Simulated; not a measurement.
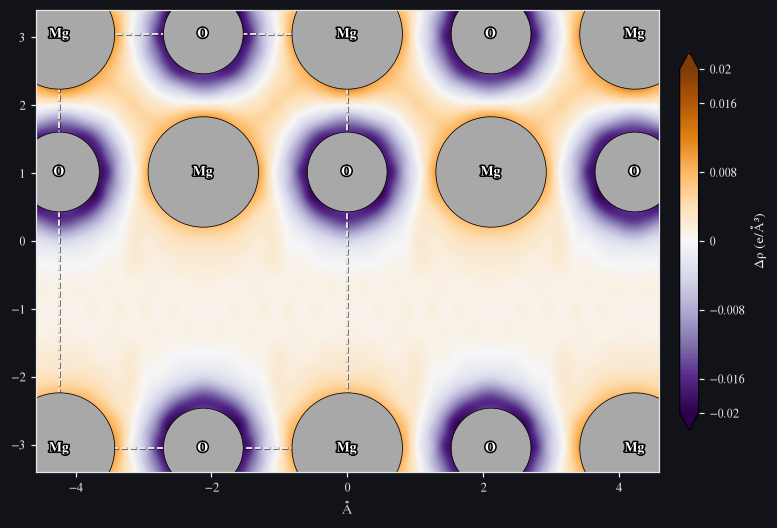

MgO. Difference of the valence pseudo-densities of two functionals at the same geometry, on the (110) plane of the calculation cell: one of PBE and r2SCAN less the other.

Space group P6₃/mmc; a structure taken from a database or generated by program, which may or may not match a known phase.

Both computed with an electronic-structure code (plane waves, PAW), on the same k-point mesh. Grey discs cover the atomic cores.

```
Mg O
1.0
     3.52072    0.00000    0.00000
    -1.76036    3.04903    0.00000
     0.00000    0.00000    4.23744
Mg O
2 2
Direct
  0.66667 0.33333 0.75000
  0.33333 0.66667 0.25000
  0.66667 0.33333 0.25000
  0.33333 0.66667 0.75000
```

Question: Which was subtracted from which, and what does the map show?

Answer: It is PBE less r2SCAN. Against r2SCAN, PBE gives less density around O (−0.013 e/Å³ on average at 0.7 Å from the nucleus).

Wall times with 4 atoms in the input: PBE single point, 28 s; r2SCAN single point, 33 s. They ran on one thread of Arm Neoverse V2. The times give a sense of scale, and aren't a controlled comparison. The hosts were shared, and the program was a development build.
